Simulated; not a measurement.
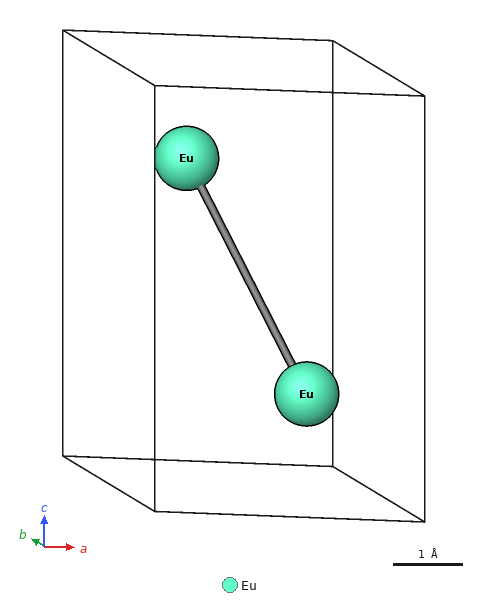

View slightly off an axis, drawn as a ball-and-stick model. The lines enclose the unit cell; boundary atoms appear with their images.

Unit-cell dimensions: a = 3.99 Å, b = 4.01 Å, c = 6.34 Å, α = 90.00°, β = 90.00°, γ = 119.85°.

The composition is Eu.

> Is the bonded network molecular, chain-like, layered or three-dimensional?

The bonds build a three-dimensional framework.

> If the small displacements are ignored, what structure is it?

Strictly the space group is Cmcm (No. 63, within 0.01 Å). It is a distorted form of a primitive hexagonal structure, space group P6_3/mmc (No. 194) within 0.25 Å: hexagonal close-packed (Mg type).

The model was built from a structure listed in the Materials Project. Earlier steps of the study may have refined or changed the cell and positions. The program was used for an electronic-structure calculation on it.

Timing: the run behind this (2 atoms in its input) took 46 s of wall time on one thread of Arm Neoverse V1, with a peak memory of 0.6 GiB. The host was shared, so the time is rough. The program was a development build.
